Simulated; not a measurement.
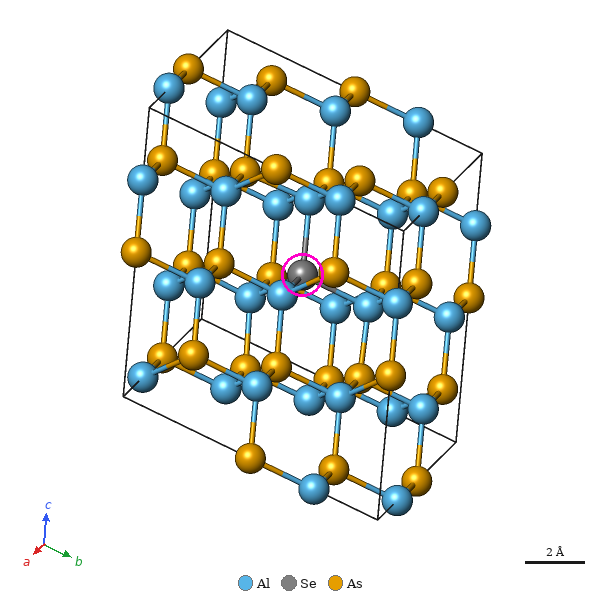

Crystal structure, ball-and-stick style, seen slightly off an axis. One supercell is framed, with atoms on its boundary repeated. The host is AlAs, in a cell of 32 sites, and the cell carries a charge of -1. A ring marks the defect's site.

### Identify the point defect.

Selenium on an arsenic site (a substitutional impurity). It is bonded to four Al in a tetrahedral arrangement at about 2.6 Å.

The atoms were relaxed in the host's cell with DFT PBE, scalar-relativistic, plane waves, PAW.

Time and hardware: the PBE relaxation behind this (32 atoms in its input) took 74 s of wall time on 4 threads of Arm Neoverse V2, with a peak memory of 2.6 GiB. The machine was shared, so the time is rough. The program was a development build.
